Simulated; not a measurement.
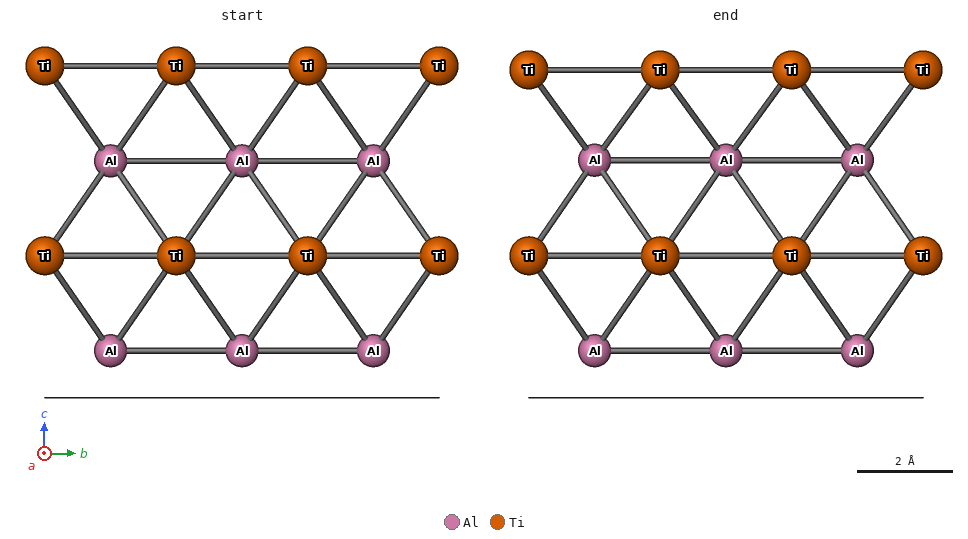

The structure of a slab of composition TiAl (cut from the P4/mmm phase) before (left) and after (right) a constrained relaxation, at one scale.

The picture is a ball-and-stick view of the 2 × 3 repeat of the cell, outlined in the plane, without the vacuum, seen along the a axis.

Case: clean slab, lower half held. The slab is the (0 0 1) face of TiAl. 2 atoms are held fixed.

Method: DFT PBEsol, scalar-relativistic, plane waves, PAW. Set-up: plane-wave cutoff 420 eV; k-point mesh 10 × 10 × 1; occupations gaussian; smearing width 0.1 eV; no spin polarisation; dipole correction; atoms relaxed in a fixed cell; force threshold 0.03 eV/Å; at most 70 steps.

**Describe what moved and what it gained.**

The atom that moves furthest is a Ti atom (0.085 Å along the normal (−c)). Largest moves by element: Ti 0.085 Å, Al 0.014 Å. The cell stays as it was. Some distances before and after: Al–Ti 2.826 → 2.756 Å, Al–Ti 2.826 → 2.835 Å. After 3 geometry steps the energy has fallen by 21.6 meV per cell of the calculation. Largest force component left free by the constraints: 0.46 eV/Å at the start, 0.0029 eV/Å at the end.

A run of the PBEsol relaxation behind this (4 atoms in its input) took 34 s on one thread of Arm Neoverse V1, with a peak memory of 0.38 GiB. Command: `dft run input.yaml --threads 1 --pin off --max-ram 2560MiB --backend cpu --events-out ev --progress --plain --runs-dir out`. The host was shared with other jobs. The program was a development build.
